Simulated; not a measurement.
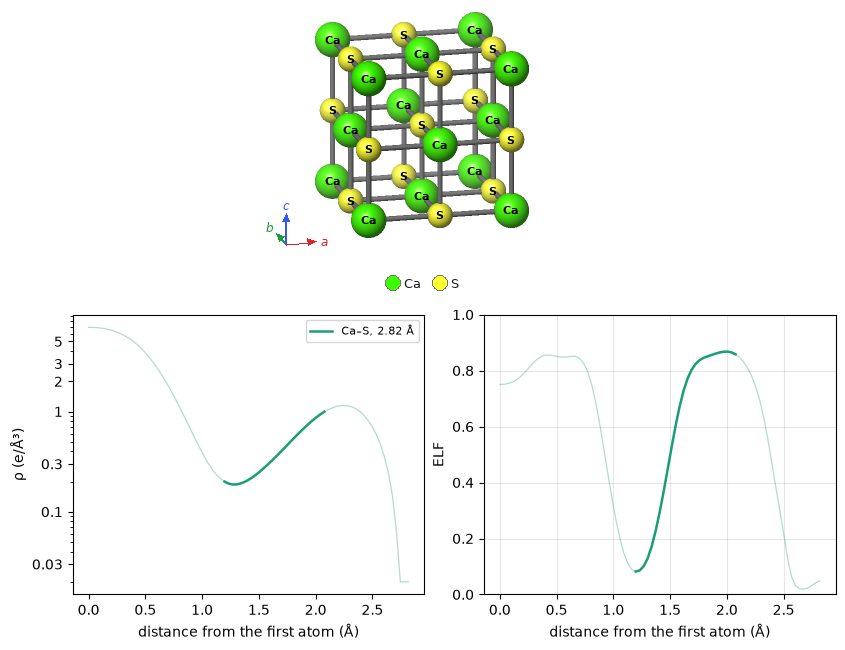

Figure. CaS. Valence pseudo-density and electron localisation function along straight lines between neighbouring atoms. Thin, pale parts lie inside the atomic spheres. The structure is drawn too.

Space group Fm-3m; a cell that goes back to a database of computed crystals (as listed there, or changed since), not necessarily the ambient phase.

Theory: DFT PBEsol, scalar-relativistic, plane waves, PAW.

In a PAW calculation such maps are meaningful between the atoms, not at the nuclei.

```
CELL_PARAMETERS angstrom
5.63356 0.00000 0.00000
0.00000 5.63356 0.00000
0.00000 0.00000 5.63356
ATOMIC_POSITIONS crystal
Ca 0.00000 0.00000 0.00000
Ca 0.50000 0.50000 0.00000
Ca 0.50000 0.00000 0.50000
Ca 0.00000 0.50000 0.50000
S 0.50000 0.00000 0.00000
S 0.00000 0.50000 0.00000
S 0.00000 0.00000 0.50000
S 0.50000 0.50000 0.50000
```

> What can be read from the curves?

Ca–S (2.82 Å): the density is about 0.21 e/Å³ at the midpoint; the ELF peaks at about 0.85 in the valence shell of S, 0.8 Å from its nucleus, and is about 0.30 at the midpoint; a closed-shell, largely ionic contact.

Timing: the PBEsol cell relaxation behind this (8 atoms in its input) took 21 s of wall time on one thread of Arm Neoverse V1, with a peak memory of 0.43 GiB. Launch command: `dft run input.yaml --threads 1 --pin off --max-ram 2560MiB --backend cpu --events-out ev --progress --plain --runs-dir out`. The host was shared, and the program was a development build.
